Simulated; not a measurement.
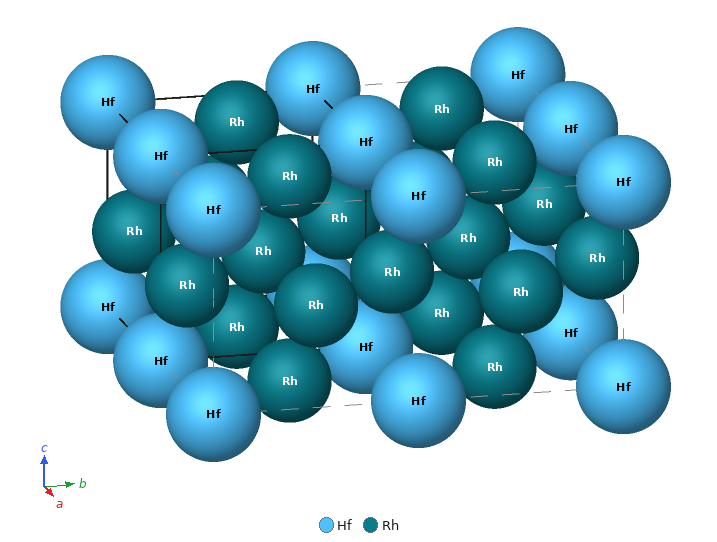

Crystal structure, spheres-only style, seen slightly off an axis. The picture spans 2×2×1 cells, one conventional unit cell being drawn with solid lines.

Caption:

The solid is HfRh3. It is primitive cubic, space group Pm-3m (No. 221). The structure is of the kind named Cu₃Au (L1₂) type. Content of the cell: 1 Hf, 3 Rh (Z = 1). Hf is surrounded by twelve Rh in a cuboctahedral arrangement. The coordination shell of Rh holds eight Rh and four Hf in a cuboctahedral arrangement.

Provenance: a structure as deposited in the Crystallography Open Database. The cell was then strained or its atoms displaced on purpose. It was the input of a calculation with the program.

Run time: the run behind this (4 atoms in its input) took 1.7 min (wall time) on one thread of Arm Neoverse V2, with a peak memory of 0.66 GiB. The host was shared with other jobs. The program was a development build.
